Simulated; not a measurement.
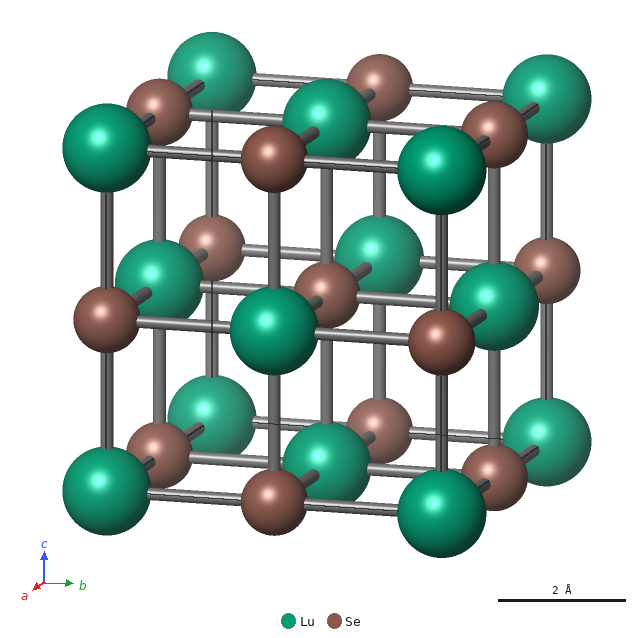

Shown here is a ball-and-stick view of the crystal, taken slightly off an axis. Thin lines show the conventional unit cell, with boundary atoms drawn in all their periodic places.

Cell parameters: a = 5.56 Å, b = 5.56 Å, c = 5.56 Å, α = 90.00°, β = 90.00°, γ = 90.00°.

**Count the atoms and give the formula.**

LuSe. The cell holds 4 Lu, 4 Se, counting shared atoms by their share.

**State the lattice type.**

Face-centred cubic.

**Give the space group.**

Fm-3m (No. 225), with Lu on 4a and Se on 4b.

**What is the coordination of Se?**

Six Lu in an octahedral arrangement at about 2.8 Å.

**What is the topology of the bonding, in broad terms?**

The bonds build a three-dimensional framework.

Provenance: a structure listed in the Materials Project. The cell was then strained or its atoms displaced on purpose. It was run through an electronic-structure code as a DFT input.

At this level of theory the cell isn't at rest (compressed, at 4 GPa), so its distances can differ from those at equilibrium, the more so the softer the solid.

The run behind this (2 atoms in its input) needed 4.1 s of wall time on one thread (processor not recorded). The program was a development build.
